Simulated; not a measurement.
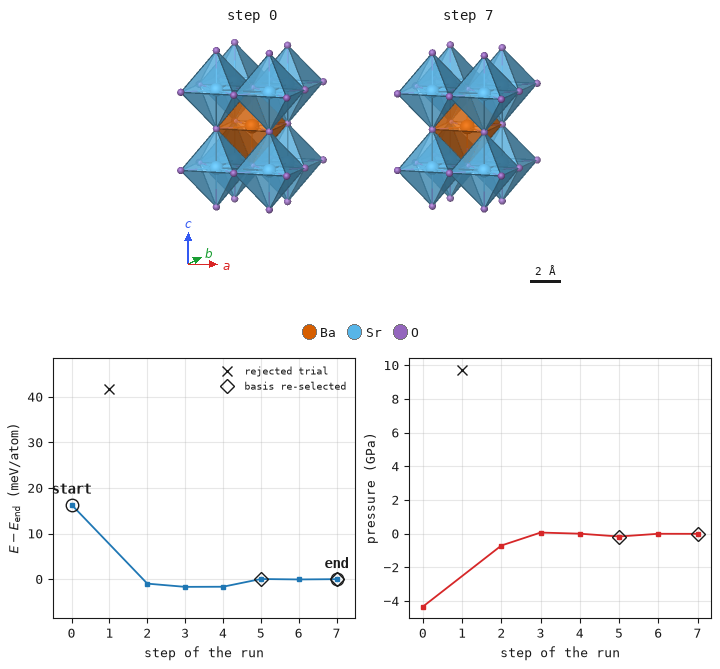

First and last geometry of a relaxation of a crystal of BaSrO$_{2}$ (built on the database structure type), with the history of the run. The picture is a polyhedral view of the cell of the calculation, seen slightly off an axis.

Computed with an electronic-structure code, DFT, PBEsol, plane waves, PAW.

Input file:
```yaml
crystal:
  lattice:
    - [3.841857, 0.0, 0.0]
    - [0.0, 3.841857, 0.0]
    - [0.0, 0.0, 5.427798]
  atoms:
    - { symbol: Ba, position: [0.5, 0.5, 0.5] }
    - { symbol: Sr, position: [0.0, 0.0, 0.0] }
    - { symbol: O, position: [0.5, 0.5, 0.0] }
    - { symbol: O, position: [0.0, 0.0, 0.5] }
kpoints:
  mp_grid: { grid: [6, 6, 4] }
hamiltonian:
  xc: pbesol
scf:
  occupations: { method: fermi_dirac, width: 0.03 }
relax:
  f_tol: 0.01
  cell: {}
  max_steps: 120
```

Run as
```bash
dft run input.yaml --threads 2 --pin off --max-ram 20275MiB --backend cpu --events-out ev --progress --plain --runs-dir out
```

> Did the run converge, and what did it change?

It converged. After 4 accepted moves (7 points after the start) the energy has fallen by 16.3 meV per atom. All forces vanish by symmetry, so only the cell relaxes. The pressure goes from −4.33 to −0.01 GPa. The line search rejected the trial step at point 1 of the run. At 2 points the geometry stayed and the basis and grid were re-selected for the new cell (energy shift of 1.7 meV per atom at most each time). The atoms keep their places relative to the cell (all moves are under 0.005 Å). Cell: a = b 3.842 → 3.767 Å (−1.9 %), c 5.428 → 5.322 Å (−1.9 %). Volume −5.7 %. Among the contacts that change: Sr2–O4 2.714 → 2.661 Å, Ba1–O3 2.714 → 2.661 Å, Ba1–O4 2.717 → 2.664 Å, Sr2–O3 2.717 → 2.664 Å. The space group stays P4/mmm (No. 123). Cost: 7.9 s on 2 threads of AMD EPYC 7R13 Processor (Zen 3) (shared host), peak memory 0.61 GiB.
